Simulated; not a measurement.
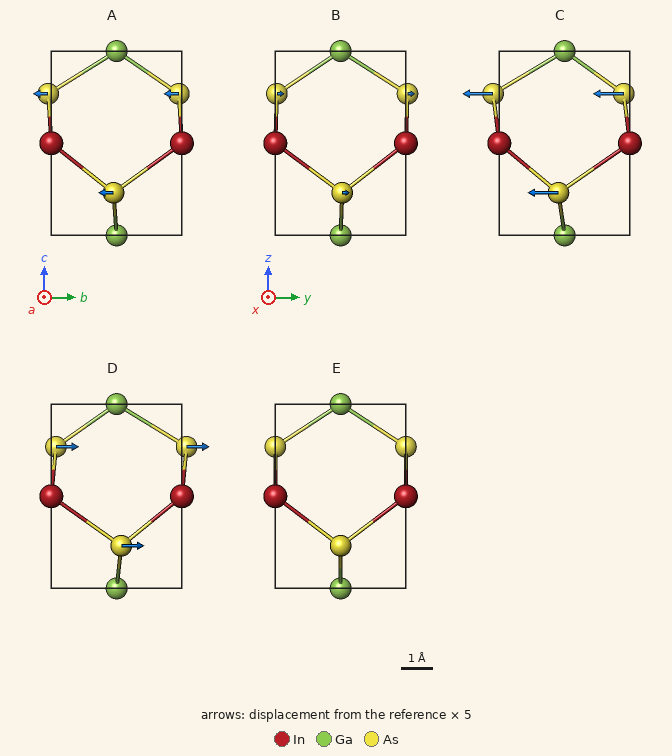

A scan of solid InGaAs2 (P-4m2): the whole As sublattice is shifted rigidly, along Cartesian [0 1 0], all else fixed. Style: ball-and-stick. Shown: the cell of the calculation, along the a axis. Blue arrows: displacements from the reference.

These are results of DFT PBEsol, scalar-relativistic, plane waves, PAW, not measurements. Settings: plane-wave cutoff 420 eV; k-point mesh 12 × 12 × 8; occupations gaussian; smearing width 0.15 eV; no spin polarisation. Energies (free energies at the smearing named) are counted from the cell as listed in its source, which wasn't relaxed.

### Order these geometries by energy, lowest first.

Lowest first: E (the displacement 0.00 Å, 0.0 meV/cell), B (the displacement 0.05 Å, 17.4 meV/cell), A (the displacement −0.10 Å, 69.8 meV/cell), D (the displacement 0.15 Å, 157.7 meV/cell), C (the displacement −0.20 Å, 281.8 meV/cell). Over the whole scan: of the computed points the lowest is at the displacement 0.00 Å, 0.0 meV/cell. The end points stand at 281.8 meV/cell (−0.20 Å) and 157.7 meV/cell (0.15 Å). The curvature at zero is about 14 eV/Å² per cell. At the highest point the shortest interatomic distance is 2.36 Å, against 2.52 Å in the reference. The distortion takes the space group from P-4m2 to Pm.

Cost: 5 of the runs behind this (PBEsol single point; inputs of 4 atoms) needed 14 s to 4.4 min of wall time each (median 3.8 min), on 1 to 2 threads of Intel Xeon Platinum 8488C (Sapphire Rapids) or Intel Xeon at 2.5 GHz (Skylake/Cascade Lake). The hosts were shared with other jobs. The program was a development build.
